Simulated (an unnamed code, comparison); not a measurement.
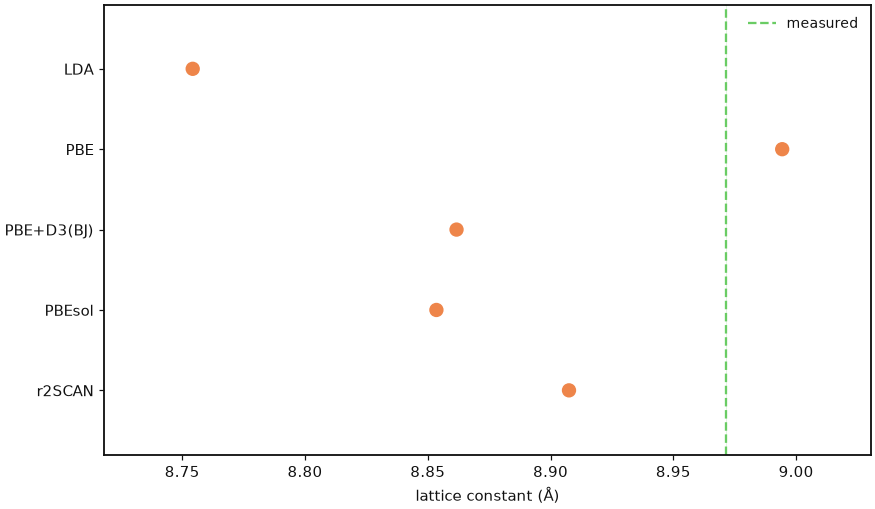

The plot gives the computed lattice constant a (P4/mbm, standard setting) by several levels of theory beside the measured value for V₂Ga₅ (tetragonal), space group P4/mbm (No. 127).

Method: density functional and related methods for the ideal system with static nuclei, beside a published experiment (unnamed code).

| setting | value |
| --- | --- |
| measurement temperature | 300 K |

The measurement: powder XRD, Rietveld refinement; pulverised flux-grown crystals.

Settings: LDA: 420 eV, k mesh 4×4×14, own relaxed cell; PBE: 420 eV, k mesh 4×4×14, own relaxed cell; PBE+D3(BJ): 420 eV, k mesh 4×4×14, own relaxed cell; PBEsol: 420 eV, k mesh 4×4×14, own relaxed cell; r2SCAN: 500 eV, k mesh 4×4×14, own relaxed cell.

What is the measured value?

The measured value is 8.9716 ± 0.0001 Å.

Which level comes nearest, and how far is each from the measurement?

Nearest: PBE. From nearest to farthest: PBE 8.994 (+0.3 %); r2SCAN 8.908 (−0.7 %); PBE+D3(BJ) 8.862 (−1.2 %); PBEsol 8.854 (−1.3 %); LDA 8.754 (−2.4 %) (values in Å).

Caveats: about the measurement and the calculation: same quantity in the same setting; measured at 300 K, computed for static nuclei.

Notes kept with the whole set of runs made for this paper; some concern runs or levels that aren't shown here:
- The levels differ in their occupations: smearing of 0.1 eV for LDA, PBE+D3(BJ), PBEsol, r2SCAN; smearing of 0.15 eV for PBE.

The computed values:

```
    source  lattice constant (Å)
       LDA                 8.754
       PBE                 8.994
PBE+D3(BJ)                 8.862
    PBEsol                 8.854
    r2SCAN                 8.908
  measured                 8.972
```

Wall times with 14 atoms in the input, where recorded: PBEsol cell relaxation, 2.4 min; PBE+D3(BJ) cell relaxation, 2.4 min; LDA cell relaxation, 2.4 min; PBE cell relaxation, 3.2 min; r2SCAN cell relaxation, 5.3 min. They ran on 4 threads of Arm Neoverse V1 or Intel Xeon Platinum 8259CL (Skylake/Cascade Lake). The times give a sense of scale, and aren't a controlled comparison. The hosts were shared, and the unnamed code was a development build.
